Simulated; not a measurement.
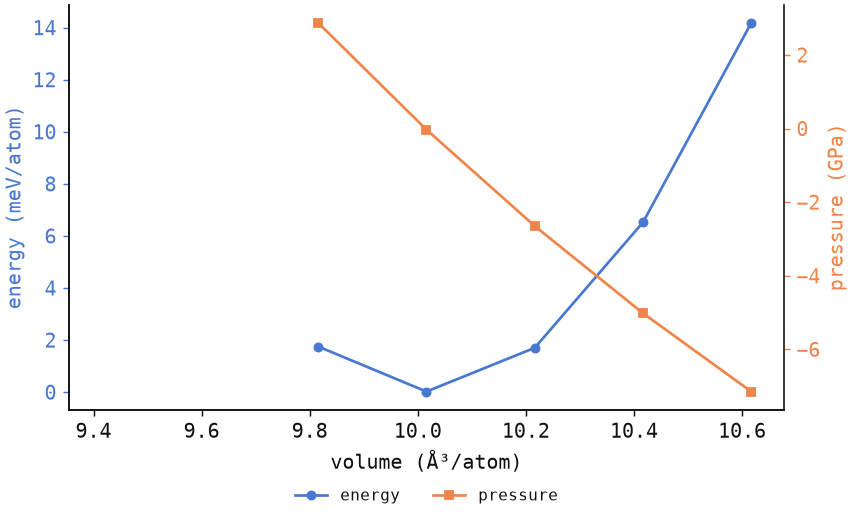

Plotted: energy and pressure against volume for MgO, space group P-6m2 (No. 187).

The given structure:
```xyz
2
Lattice="2.9380 0.0000 0.0000 -1.4690 2.5444 0.0000 0.0000 0.0000 2.6797" Properties=species:S:1:pos:R:3 pbc="T T T"
Mg    0.0000    0.0000    0.0000
O     0.0000    1.6963    1.3398
```

Calculation: plane-wave DFT, no spin polarisation; energies at scaled volumes of the given cell, shape and fractions fixed, counted from the fit's minimum, third-order Birch-Murnaghan fit. Level: PBE.

k mesh 10×10×10; occupations Fermi–Dirac; smearing width 0.05 eV; potentials built-in PAW; wave cutoff 420 eV; density cutoff 1680 eV.

The points at volume 9.41 Å³/atom and 9.62 Å³/atom are left out of the plot. What values does the calculation give there?

```json
{"volume (Å³/atom)": "9.41", "energy (meV/atom)": "17.14", "pressure (GPa)": "9.65"}
{"volume (Å³/atom)": "9.62", "energy (meV/atom)": "7.31", "pressure (GPa)": "6.09"}
```

Keep in mind: the atomic fractions, and in a volume scan the shape, are frozen while scaling, which makes layered, chain and framework solids too stiff.

Cost: the PBE equation of state behind this (2 atoms in its input) needed 12 s (wall time) on 2 threads of Arm Neoverse N1. The host was shared, and the program was a development build.
